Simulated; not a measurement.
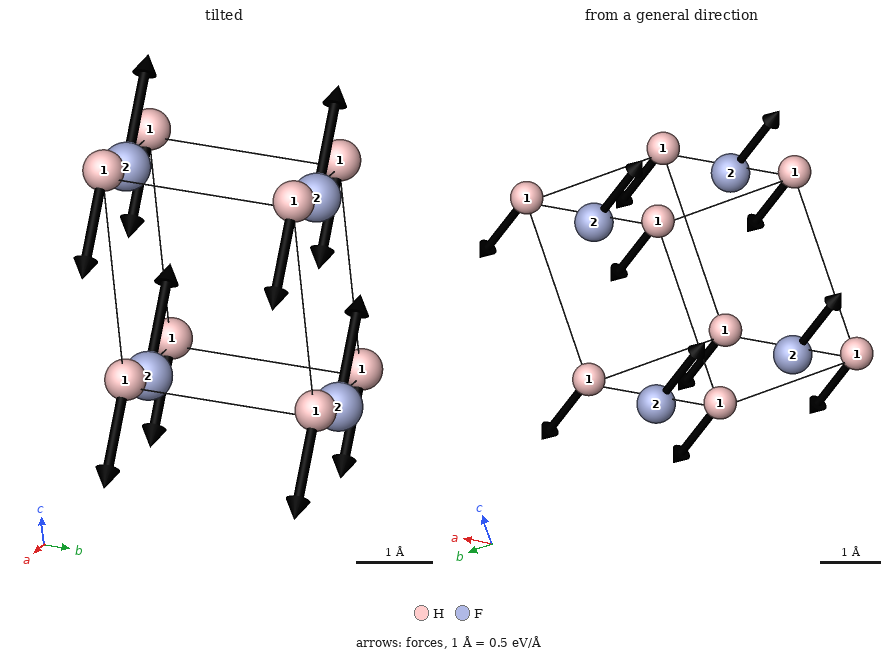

View slightly off an axis and from a general direction, drawn as a spheres-only model. The lines enclose the cell (the run's own, in a reduced setting); boundary atoms appear with their images. The arrows are the computed forces on the atoms.

System: HF. Calculation details: DFT PBEsol, scalar-relativistic, plane waves, PAW; E_cut = 420 eV, k-points about 0.30 Å⁻¹ apart, Gaussian smearing of 0.02 eV, no spin polarisation.

Has this structure been optimised to equilibrium?

Answer. No. The atoms still feel forces of up to about 0.65 eV/Å, far above a usual threshold of 0.01 to 0.03 eV/Å.

On which atom is the force largest?

Answer. H1 and F2, about 0.65 eV/Å.

The structure comes from a structure listed in the Materials Project, with elements exchanged, so it need not be a known form of the compound. The cell was then strained or its atoms displaced on purpose. It went into a calculation with the program.

Time and hardware: the PBEsol single point behind this (2 atoms in its input) needed 14 s of wall time on one thread (processor not recorded). The command was `dft run input.yaml --threads 1 --pin off --max-ram 1331MiB --backend cpu --events-out ev --progress --plain --runs-dir out`. The program was a development build.
